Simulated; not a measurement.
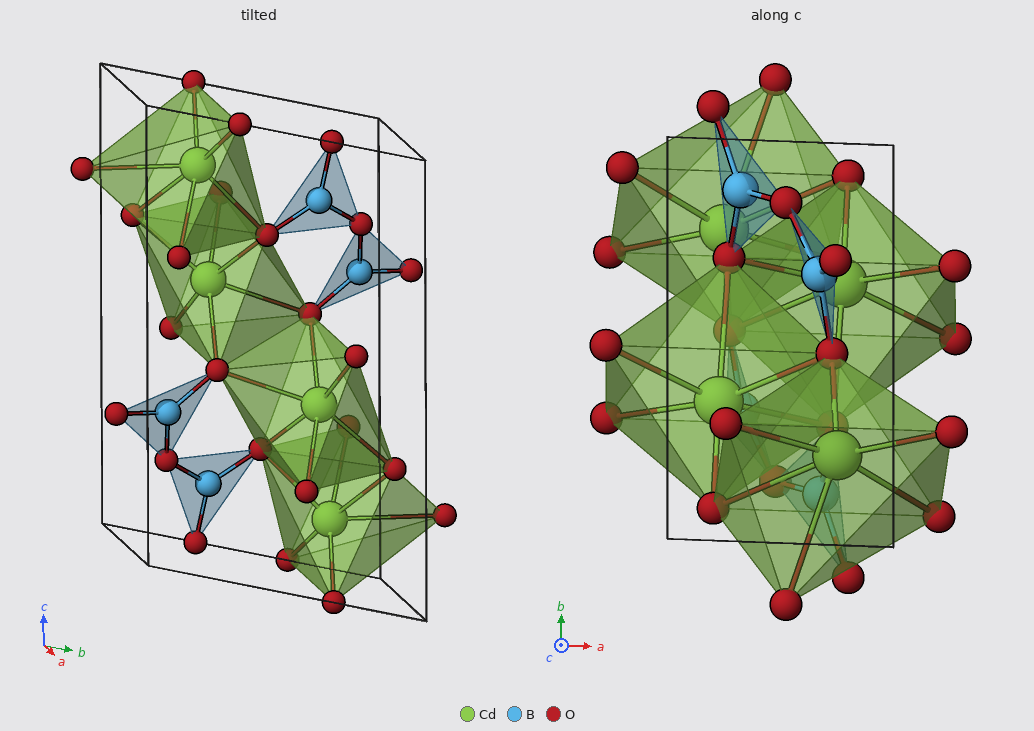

An orthographic polyhedral view of the structure, slightly off an axis and along the c axis. The conventional unit cell is drawn as a box. Some neighbours outside the box are added.

Cd$_{2}$B$_{2}$O$_{5}$, space group P-1 (No. 2), a = 3.450 Å, b = 6.373 Å, c = 9.966 Å, α = 105.73°, β = 90.79°, γ = 91.80°. Starting structure: a structure listed in the Materials Project. Earlier steps of the study may have refined or changed the cell and positions. A calculation with the program used it as input.

This one geometry was computed with an electronic-structure code (DFT, plane waves, PAW) at five levels of theory: HSE06, PBE, r2SCAN, PBE with spin-orbit coupling and PBE0. It was relaxed beforehand with r2SCAN.

Which level gives the highest pressure at this volume, and what does that say about its equilibrium volume?

Highest: PBE (4.8 GPa) and PBE with spin-orbit coupling (4.7 GPa), which points to the largest equilibrium volume. Lowest, with the smallest volume: HSE06 (0.0 GPa), r2SCAN (0.0 GPa) and PBE0 (-0.1 GPa). Levels within 0.5 GPa of each other can't be told apart.

How does the band gap change with the level of theory?

PBE with spin-orbit coupling: a gap of 2.66 eV, indirect; PBE: a gap of 2.67 eV, indirect; r2SCAN: a gap of 3.17 eV, indirect; HSE06: a gap of 4.36 eV, indirect; PBE0: a gap of 5.10 eV, indirect.

Collect the results in a table.

| level | cutoff (eV) | k-mesh of the run's cell | gap (eV) | pressure (GPa) |
| --- | --- | --- | --- | --- |
| HSE06 | 420 | 4×2×2 | 4.36 | 0.0 |
| PBE | 420 | 8×4×4 | 2.67 | 4.8 |
| r2SCAN | 500 | 8×4×4 | 3.17 | 0.0 |
| PBE with spin-orbit coupling | 420 | 8×4×4 | 2.66 | 4.7 |
| PBE0 | 420 | 4×2×2 | 5.10 | -0.1 |

Gaps are taken on the k-mesh, the band path or extra points of each run.

Time and hardware: 5 timed runs behind this (inputs of 18 atoms) took 4.9 to 87 s of wall time each (median 15 s), on one NVIDIA H100 GPU, with 4 threads of AMD EPYC 7R13 (Zen 3). Of these: PBE band structure, 4.9 s; r2SCAN single point, 6.2 s; HSE06 single point, 35 s; PBE0 single point, 87 s. This isn't a like-for-like benchmark. The hosts were shared, so the times are rough. The program was a development build.
